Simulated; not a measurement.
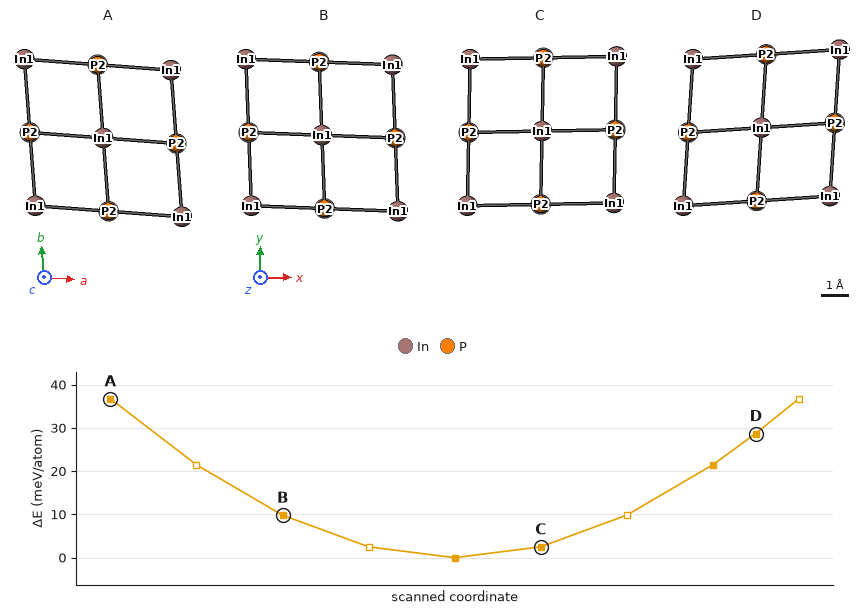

A scan of crystalline InP (Fm-3m) along one coordinate. x, y and z are the Cartesian axes of the input. Hollow markers are points alike by symmetry, not computed again. A ball-and-stick model of the conventional cell (4 times the calculation's cell), seen along the c axis. Lengths and directions refer to the drawn axes.

Level of theory: DFT PBE, scalar-relativistic, plane waves, PAW. Set-up: plane-wave cutoff 420 eV; k-point mesh 18 × 18 × 18; occupations gaussian; smearing width 0.15 eV; no spin polarisation. Energies (free energies at the smearing named) are counted from the relaxed crystal.

### Which coordinate changes from frame to frame?

The cell is strained in shear in the xy plane, with the atoms kept at their fractional coordinates. In the frames the strain is −0.15 (A), −0.075 (B), 0.0375 (C), 0.1312 (D). Of the computed points the lowest is at the strain 0.00, 0.0 meV/atom. At the ends of the scan the energy is 36.8 meV/atom (−0.15) and 36.8 meV/atom (0.15). The distortion takes the space group from Fm-3m to Immm. At the strain −0.15 the cell of the drawing goes a 5.540 → 5.556 Å, b 5.540 → 5.556 Å, γ 90.0° → 98.6°.

Time and hardware: 6 of the runs behind this (PBE single point; inputs of 2 atoms) took 17 to 39 s of wall time each (median 29 s), on 1 to 2 threads of Arm Neoverse V1 or Intel Xeon at 2.5 GHz (Skylake/Cascade Lake). The hosts were shared, and the program was a development build.
